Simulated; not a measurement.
System: InGaN₂, space group P3m1 (No. 156), 4 atoms in the cell, relaxed with r2SCAN; a = 3.359 Å, c = 5.505 Å (hexagonal axes). Starting point: PBE, built-in PAW set, no spin polarisation, no spin-orbit coupling, 6×6×4 k mesh, 420 eV cutoff, fixed occupations. Many-body step: G0W0 with empty bands 160, screening cutoff 120 eV and frequency treatment contour deformation.

In PBE the smallest gap over these k points is 0.35 eV, with direct gaps of 0.35 eV at Γ, 2.87 eV at A and 4.84 eV at L.

What does G0W0 give?

Answer. Over the k points that were corrected, the smallest gap goes from 0.35 eV in PBE (direct at Γ) to 0.83 eV in G0W0 (direct at Γ), a change of +0.48 eV. Counted from the valence top, the lowest empty level moves by +0.48 eV at Γ, +0.62 eV at A and +0.45 eV at L; over the 15 points that were corrected the shifts run from +0.45 to +0.65 eV: a spread of 0.20 eV on a mean of 0.56 eV, so one scissor shift doesn't describe this level. Only two empty levels a point were corrected, so a higher one could drop under them. The top filled level also moves against the valence top, by −0.13 eV at L. Down to 2.1 eV under the top, the filled levels drop by about 0.08 eV more for each eV of depth, so the valence band is stretched by about 8 %.

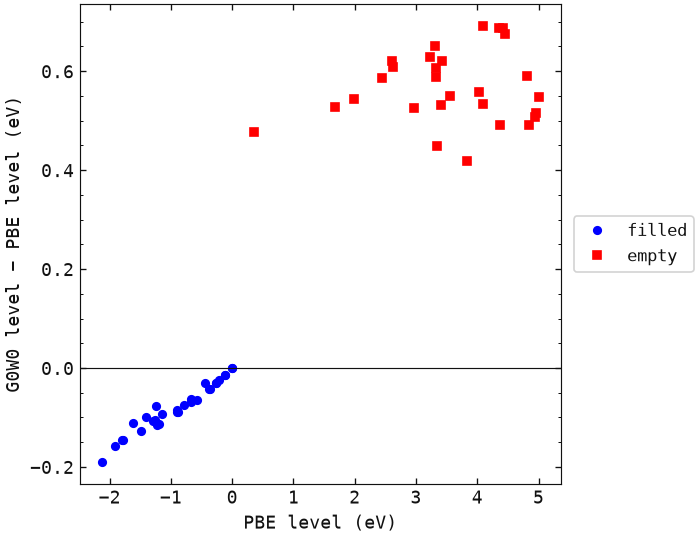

Change of each level from PBE to G0W0 against its PBE energy, both sets counted from their own valence top.

```
k point  PBE direct gap (eV)  G0W0 direct gap (eV)
      Γ                 0.35                  0.83
      A                 2.87                  3.52
      L                 4.84                  5.41
```

The filled d shell of Ga and In makes such GW gaps lie low. The GW screening of so narrow a gap isn't settled on this k mesh. The k mesh is thin for GW. The cell comes from a database of computed structures, and whether it is the stable form of this composition wasn't checked. Bands, cutoffs and mesh are finite, so these values aren't at the basis limit.

The run behind this (4 atoms in its input) took 3.9 min (wall time) on 2 threads of Arm Neoverse V2, with a peak memory of 0.55 GiB. Command: `dft run input.yaml --threads 2 --pin off --max-ram 2211MiB --backend cpu --events-out ev --progress --plain --runs-dir out`. The host was shared with other jobs. The program was a development build.
